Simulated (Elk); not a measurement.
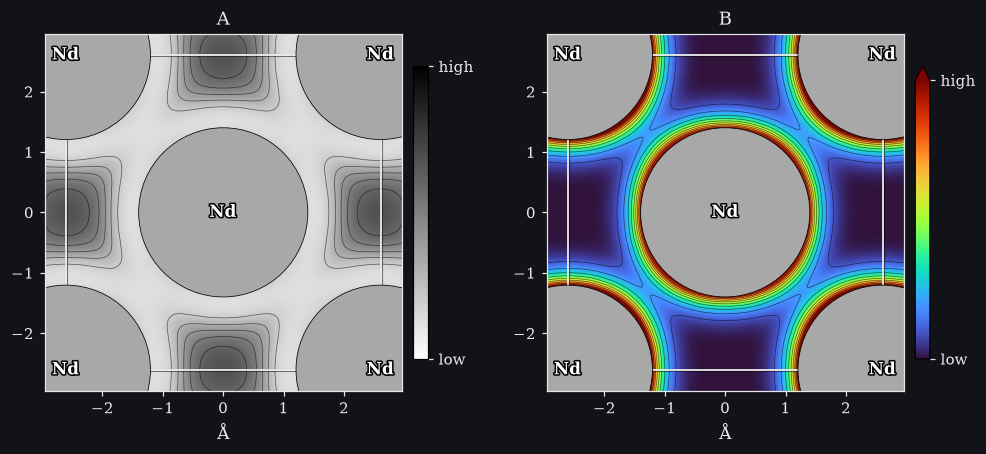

Nd: 2 fields on the (100) plane of the conventional cell, with unlabelled colour scales. Grey discs cover the atomic cores.

Space group Fm-3m; a structure from a database of computed crystals, not necessarily the ambient phase; the SCF solution may not be the lowest one; no Hubbard U on the f states and no spin–orbit coupling; spin-polarised.

Method: Elk 11.2.3 (patched build), Kohn-Sham DFT of a periodic cell, PBE, APW+lo with extra local orbitals.

Q: Match the panels to the quantities (electron density and electron localisation function).

A: Panel A: electron localisation function. Panel B: electron density. From the grid: Nd–Nd (3.68 Å): ρ is about 0.1 e/Å³ halfway; the ELF is about 0.10 at the midpoint: no shared electron pair shows on this line.

Cost: the PBE single point behind this took 77 s (wall time) on 4 threads of Arm Neoverse N1. Command: `OMP_NUM_THREADS=4 elk`. The host was shared, so the time is rough.
